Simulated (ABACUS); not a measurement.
## Electronic-structure run, with input and output: Ir

The run: band-structure run of Ir (Fm-3m, 1 atom in the cell). Method and program: Kohn-Sham DFT of a periodic cell, LDA, PseudoDojo NC SR 0.4.1 LDA stringent, no spin polarisation (ABACUS 3.10.1).

The structure derives from an entry of the Crystallography Open Database. It belongs to a series of runs on one base structure; here: bands on the converged density.

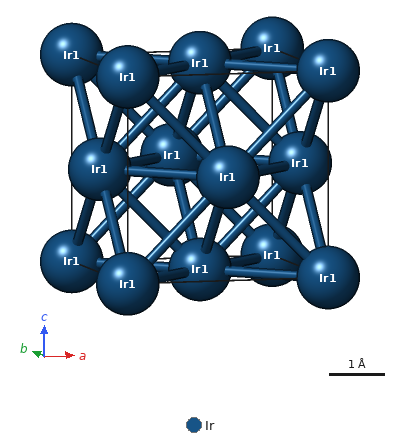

**Figure 1.** The structure (ball-and-stick view of the cell 4 times as large as that of the calculation, set on its symmetry axes, seen slightly off an axis; atoms are numbered from 1 in the order of the input).

### The input
```
INPUT_PARAMETERS
suffix              Ir
calculation         nscf
basis_type          pw
pseudo_dir          ./
symmetry            -1
dft_functional      pz
ecutwfc             68.0
pseudo_rcut         10
nspin               1
nbands              19
ks_solver           dav
smearing_method     fd
smearing_sigma      0.00367493
scf_thr             1e-08
scf_nmax            100
mixing_type         broyden
mixing_beta         0.7
init_chg            file
pw_diag_thr         1e-07
out_band            1
kpar                4
```

### File STRU
```
ATOMIC_SPECIES
Ir 192.2170 Ir.upf

LATTICE_CONSTANT
1.8897261246

LATTICE_VECTORS
0.0000000000 1.9156000000 1.9156000000
1.9156000000 0.0000000000 1.9156000000
1.9156000000 1.9156000000 0.0000000000

ATOMIC_POSITIONS
Direct

Ir
0.0
1
0.0000000000 0.0000000000 0.0000000000 1 1 1
```

### File KPT
```
K_POINTS
12
Line
0.00000000 0.00000000 0.00000000 10 // G
0.50000000 0.00000000 0.50000000 10 // X
0.50000000 0.25000000 0.75000000 10 // W
0.37500000 0.37500000 0.75000000 10 // K
0.00000000 0.00000000 0.00000000 10 // G
0.50000000 0.50000000 0.50000000 10 // L
0.62500000 0.25000000 0.62500000 10 // U
0.50000000 0.25000000 0.75000000 10 // W
0.50000000 0.50000000 0.50000000 10 // L
0.37500000 0.37500000 0.75000000 1 // K
0.62500000 0.25000000 0.62500000 10 // U
0.50000000 0.00000000 0.50000000 1 // X
```

Hardware: 4 threads of Intel Xeon (Sapphire Rapids), 16 GiB of memory available, shared host.

Command:
```bash
OMP_NUM_THREADS=1 mpirun -np 4 abacus > log
```

### Log
```
ABACUS v3.10.1

               Atomic-orbital Based Ab-initio Computation at UStc

 ------------------------------------------------------------------------------------

 READING GENERAL INFORMATION
                           global_out_dir = OUT.Ir/
                           global_in_card = INPUT
                               pseudo_dir = ./
                              orbital_dir =
                                    DSIZE = 4
                                    GSIZE = 1

 READING UNITCELL INFORMATION
                                    ntype = 1
                  lattice constant (Bohr) = 1.88973
              lattice constant (Angstrom) = 1

 READING ATOM TYPE 1
                               atom label = Ir
                      L=0, number of zeta = 1
                      L=1, number of zeta = 1
                      L=2, number of zeta = 1
             number of atom for this type = 1

                        TOTAL ATOM NUMBER = 1
DIRECT COORDINATES
    atom                   x                   y                   z     mag                  vx                  vy                  vz
taud_Ir1            0.0000000000        0.0000000000        0.0000000000  0.0000        0.0000000000        0.0000000000        0.0000000000

                          Volume (Bohr^3) = 94.8727
                             Volume (A^3) = 14.0587

 Lattice vectors: (Cartesian coordinate: in unit of a_0)
                   +0             +1.9156             +1.9156
              +1.9156                  +0             +1.9156
              +1.9156             +1.9156                  +0
 Reciprocal vectors: (Cartesian coordinate: in unit of 2 pi/a_0)
            -0.261015           +0.261015           +0.261015
            +0.261015           -0.261015           +0.261015
            +0.261015           +0.261015           -0.261015
 The esolver type has been set to : ksdft_pw

                PAO radial cut off (Bohr) = 10

 Read in pseudopotential file is Ir.upf
                     pseudopotential type = NC
          exchange-correlation functional = SLAPWNOGXNOGC
                 nonlocal core correction = 1
                        valence electrons = 17
                                     lmax = 3
                           number of zeta = 4
                     number of projectors = 8
                           L of projector = 0
                           L of projector = 0
                           L of projector = 1
                           L of projector = 1
                           L of projector = 2
                           L of projector = 2
                           L of projector = 3
                           L of projector = 3
 XC functional updated to : pz
          exchange-correlation functional = PZ
     initial pseudo atomic orbital number = 10

 SETUP THE ELECTRONS NUMBER
            electron number of element Ir = 17
      total electron number of element Ir = 17
            AUTOSET number of electrons:  = 17
                           occupied bands = 9
                                   NBANDS = 19
                                   NLOCAL = 9

%%%%%%%%%%%%%%%%%%%%%%%%%%%%%%%%%%%%%%%%%%%%%%%%%%%%%%%%%%%%%%%%%%%%%%%%%%%%%%%%%%%%%%%%%%%%%%%%%%%%%%%%%%
 Warning: the number of valence electrons in pseudopotential > 9 for Ir: [Xe] 4f14 5d7 6s2
 Pseudopotentials with additional electrons can yield (more) accurate outcomes, but may be less efficient.
 If you're confident that your chosen pseudopotential is appropriate, you can safely ignore this warning.
%%%%%%%%%%%%%%%%%%%%%%%%%%%%%%%%%%%%%%%%%%%%%%%%%%%%%%%%%%%%%%%%%%%%%%%%%%%%%%%%%%%%%%%%%%%%%%%%%%%%%%%%%%

 SETUP THE PLANE WAVE BASIS
 energy cutoff for charge/potential (unit:Ry) = 272
            fft grid for charge/potential = [ 27, 27, 27 ]
                        fft grid division = [ 1, 1, 1 ]
        big fft grid for charge/potential = [ 27, 27, 27 ]
                                     nbxx = 19683
                                     nrxx = 19683

 SETUP PLANE WAVES FOR CHARGE/POTENTIAL
                    number of plane waves = 7239
                         number of sticks = 499

 PARALLEL PW FOR CHARGE/POTENTIAL
     PROC   COLUMNS(POT)             PW
        1            499           7239
 --------------- sum -------------------
        1            499           7239
                            number of |g| = 123
                                  max |g| = 24.5263
                                  min |g| = 0

----------- Double Check Mixing Parameters Begin ------------
mixing_type: broyden
mixing_beta: 0.7
mixing_gg0: 1
mixing_gg0_min: 0.1
mixing_ndim: 8
----------- Double Check Mixing Parameters End ------------

 SETUP K-POINTS
                                    nspin = 1
                                   nkstot = 102
K-POINTS DIRECT COORDINATES
 KPOINTS    DIRECT_X    DIRECT_Y    DIRECT_Z  WEIGHT
       1  0.00000000  0.00000000  0.00000000  1.0000
       2  0.05000000  0.00000000  0.05000000  1.0000
       3  0.10000000  0.00000000  0.10000000  1.0000
       4  0.15000000  0.00000000  0.15000000  1.0000
       5  0.20000000  0.00000000  0.20000000  1.0000
       6  0.25000000  0.00000000  0.25000000  1.0000
       7  0.30000000  0.00000000  0.30000000  1.0000
       8  0.35000000  0.00000000  0.35000000  1.0000
       9  0.40000000  0.00000000  0.40000000  1.0000
      10  0.45000000  0.00000000  0.45000000  1.0000
      11  0.50000000  0.00000000  0.50000000  1.0000
      12  0.50000000  0.02500000  0.52500000  1.0000
      13  0.50000000  0.05000000  0.55000000  1.0000
      14  0.50000000  0.07500000  0.57500000  1.0000
      15  0.50000000  0.10000000  0.60000000  1.0000
      16  0.50000000  0.12500000  0.62500000  1.0000
      17  0.50000000  0.15000000  0.65000000  1.0000
      18  0.50000000  0.17500000  0.67500000  1.0000
      19  0.50000000  0.20000000  0.70000000  1.0000
      20  0.50000000  0.22500000  0.72500000  1.0000
      21  0.50000000  0.25000000  0.75000000  1.0000
      22  0.48750000  0.26250000  0.75000000  1.0000
      23  0.47500000  0.27500000  0.75000000  1.0000
      24  0.46250000  0.28750000  0.75000000  1.0000
      25  0.45000000  0.30000000  0.75000000  1.0000
      26  0.43750000  0.31250000  0.75000000  1.0000
      27  0.42500000  0.32500000  0.75000000  1.0000
      28  0.41250000  0.33750000  0.75000000  1.0000
      29  0.40000000  0.35000000  0.75000000  1.0000
      30  0.38750000  0.36250000  0.75000000  1.0000
[... 72 further k points ...]

           k-point number in this process = 26
       minimum distributed K point number = 25

[... K-POINTS CARTESIAN COORDINATES: 26 rows ...]

[... K-POINTS DIRECT COORDINATES: 26 rows ...]

 SETUP PLANE WAVES FOR WAVE FUNCTIONS
     energy cutoff for wavefunc (unit:Ry) = 68
              fft grid for wave functions = [ 27, 27, 27 ]
                    number of plane waves = 1243
                         number of sticks = 151

 PARALLEL PW FOR WAVE FUNCTIONS
     PROC   COLUMNS(POT)             PW
        1            151           1243
 --------------- sum -------------------
        1            151           1243

 SETUP NONLOCAL PSEUDOPOTENTIALS IN PLANE WAVE BASIS
 Ir non-local projectors:
 projector 1 L=0
 projector 2 L=0
 projector 3 L=1
 projector 4 L=1
 projector 5 L=2
 projector 6 L=2
 projector 7 L=3
 projector 8 L=3
      TOTAL NUMBER OF NONLOCAL PROJECTORS = 32

 Init Non-Local PseudoPotential table :
 Init Non-Local-Pseudopotential done.

                                     npwx = 934

 Make real space PAO into reciprocal space.
       max mesh points in Pseudopotential = 1001
     dq(describe PAO in reciprocal space) = 0.01
                                    max q = 994

 number of pseudo atomic orbitals for Ir is 4
WARNING: norm of atomic wavefunction # 4 of atomic type Ir is 0.999972, renormalized

 -------------------------------------------
 NONSELF-CONSISTENT
 -------------------------------------------
                                 init_chg = file
 try to read charge from file
 Read in the charge density: OUT.Ir//Ir-CHARGE-DENSITY.restart

 PW ALGORITHM --------------- ION=   1  ELEC=   1--------------------------------
 k(1/102) Iter steps (avg)=12 threshold=1e-07
 k(2/102) Iter steps (avg)=13 threshold=1e-07
 k(3/102) Iter steps (avg)=10 threshold=1e-07
 k(4/102) Iter steps (avg)=13 threshold=1e-07
 k(5/102) Iter steps (avg)=14 threshold=1e-07
 k(6/102) Iter steps (avg)=16 threshold=1e-07
 k(7/102) Iter steps (avg)=15 threshold=1e-07
 k(8/102) Iter steps (avg)=14 threshold=1e-07
 k(9/102) Iter steps (avg)=19 threshold=1e-07
 k(10/102) Iter steps (avg)=12 threshold=1e-07
 k(11/102) Iter steps (avg)=18 threshold=1e-07
 k(12/102) Iter steps (avg)=18 threshold=1e-07
 k(13/102) Iter steps (avg)=19 threshold=1e-07
 k(14/102) Iter steps (avg)=19 threshold=1e-07
 k(15/102) Iter steps (avg)=21 threshold=1e-07
 k(16/102) Iter steps (avg)=21 threshold=1e-07
 k(17/102) Iter steps (avg)=22 threshold=1e-07
 k(18/102) Iter steps (avg)=20 threshold=1e-07
 k(19/102) Iter steps (avg)=22 threshold=1e-07
 k(20/102) Iter steps (avg)=18 threshold=1e-07
 k(21/102) Iter steps (avg)=15 threshold=1e-07
 k(22/102) Iter steps (avg)=17 threshold=1e-07
 k(23/102) Iter steps (avg)=17 threshold=1e-07
 k(24/102) Iter steps (avg)=13 threshold=1e-07
 k(25/102) Iter steps (avg)=18 threshold=1e-07
 k(26/102) Iter steps (avg)=17 threshold=1e-07
[... levels at 26 k points of this process ...]

 Density error is 0.00000000000
                          Error Threshold = 1.00000000000e-07
----------------------------------------------------------
     Energy           Rydberg                 eV
----------------------------------------------------------
 E_KohnSham     -229.8131033636      -3126.7676808077
 E_KS(sigma->0) -229.8124638731      -3126.7589800935
 E_Harris       -229.8131033636      -3126.7676808077
 E_band         -6.1749149461        -84.0140279326
 E_one_elec     -33.3402549172       -453.6174396469
 E_Hartree      29.1485490416        396.5863553981
 E_xc           -42.6035420636       -579.6509270483
 E_Ewald        -183.0165764434      -2490.0682680822
 E_entropy(-TS) -0.0012789809        -0.0174014283
 E_descf        0.0000000000         0.0000000000
 E_exx          0.0000000000         0.0000000000
 E_Fermi        1.9388864587         26.3799036136
----------------------------------------------------------

 charge density convergence is achieved
 final etot is -3126.7676808 eV
 EFERMI = 26.379903614 eV

 STATE ENERGY(eV) AND OCCUPATIONS    NSPIN == 1
 1/26 kpoint (Cartesian) = 0.0000 0.0000 0.0000 (893 pws)
       1       -67.3723      0.0196078
       2       -23.6900      0.0196078
       3       -23.6900      0.0196078
       4       -23.6900      0.0196078
       5        14.4980      0.0196078
       6        21.7842      0.0196078
       7        21.7842      0.0196078
       8        21.7842      0.0196078
       9        24.5407      0.0196078
      10        24.5407      0.0196078
      11        39.3606        0.00000
      12        44.8638        0.00000
      13        44.8638        0.00000
      14        44.8638        0.00000
      15        50.4991        0.00000
      16        59.7302        0.00000
      17        59.7302        0.00000
      18        59.7302        0.00000
      19        62.7372        0.00000

 2/26 kpoint (Cartesian) = 0.0000 0.026101 0.0000 (901 pws)
       1       -67.3701      0.0196078
       2       -23.7100      0.0196078
       3       -23.6974      0.0196078
       4       -23.6974      0.0196078
       5        14.6490      0.0196078
       6        21.6672      0.0196078
       7        21.8686      0.0196078
       8        21.8686      0.0196078
       9        24.4053      0.0196078
      10        24.5852      0.0196078
      11        39.6255        0.00000
      12        44.4809        0.00000
      13        44.9442        0.00000
      14        44.9442        0.00000
      15        51.3936        0.00000
      16        58.1404        0.00000
      17        58.1404        0.00000
      18        59.7817        0.00000
      19        61.3340        0.00000

 3/26 kpoint (Cartesian) = 0.0000 0.052203 0.0000 (901 pws)
       1       -67.3637      0.0196078
       2       -23.7677      0.0196078
       3       -23.7190      0.0196078
       4       -23.7190      0.0196078
       5        15.0908      0.0196078
       6        21.3420      0.0196078
       7        22.1205      0.0196078
       8        22.1205      0.0196078
       9        24.0275      0.0196078
      10        24.7159      0.0196078
      11        40.3896        0.00000
      12        43.8229        0.00000
      13        45.1337        0.00000
      14        45.1337        0.00000
      15        53.5522        0.00000
      16        55.7612        0.00000
      17        55.7612        0.00000
      18        58.4581        0.00000
      19        59.9357        0.00000

 4/26 kpoint (Cartesian) = 0.0000 0.078304 0.0000 (897 pws)
       1       -67.3538      0.0196078
       2       -23.8562      0.0196078
       3       -23.7524      0.0196078
       4       -23.7524      0.0196078
       5        15.7857      0.0196078
       6        20.8727      0.0196078
       7        22.5348      0.0196078
       8        22.5348      0.0196078
       9        23.4934      0.0196078
      10        24.9245      0.0196078
      11        41.5738        0.00000
      12        43.3777        0.00000
      13        45.2338        0.00000
      14        45.2338        0.00000
      15        53.7178        0.00000
      16        53.7178        0.00000
      17        55.1135        0.00000
      18        56.4842        0.00000
      19        60.1910        0.00000

 5/26 kpoint (Cartesian) = 0.0000 0.10441 0.0000 (889 pws)
       1       -67.3414      0.0196078
       2       -23.9656      0.0196078
       3       -23.7944      0.0196078
       4       -23.7944      0.0196078
       5        16.6500      0.0196078
       6        20.3335      0.0196078
       7        22.9531      0.0196078
       8        23.1022      0.0196078
       9        23.1022      0.0196078
      10        25.1963      0.0196078
      11        43.0755        0.00000
      12        43.2588        0.00000
      13        44.8349        0.00000
      14        44.8349        0.00000
      15        51.8513        0.00000
      16        52.5743        0.00000
      17        52.5743        0.00000
      18        59.6961        0.00000
      19        60.5468        0.00000

 6/26 kpoint (Cartesian) = 0.0000 0.13051 0.0000 (902 pws)
       1       -67.3276      0.0196078
       2       -24.0843      0.0196078
       3       -23.8407      0.0196078
       4       -23.8407      0.0196078
       5        17.5037      0.0196078
       6        19.7899      0.0196078
       7        22.6501      0.0196078
       8        23.8063      0.0196078
       9        23.8063      0.0196078
      10        25.5106      0.0196078
      11        43.3839        0.00000
      12        43.6512        0.00000
      13        43.6512        0.00000
      14        44.7814        0.00000
      15        48.6976        0.00000
      16        52.6807        0.00000
      17        52.6807        0.00000
      18        58.9453        0.00000
      19        61.0050        0.00000

[... levels at 20 further k points ...]

 --------------------------------------------
 !FINAL_ETOT_IS -3126.767680807659 eV
 --------------------------------------------

 Output bands in file: OUT.Ir/BANDS_1.dat
```

### Key numbers

| quantity | value |
| --- | --- |
| outcome | converged |
| space group (tolerance 0.01 Å) | Fm-3m (225) |
| electrons treated | 17 |
| Fermi energy of the self-consistent step | 25.804 eV |
| wall time | 3.7 s (CPU time 14 s) |
| peak memory | 0.36 GiB |

Spin–orbit coupling is left out, which matters for Ir.
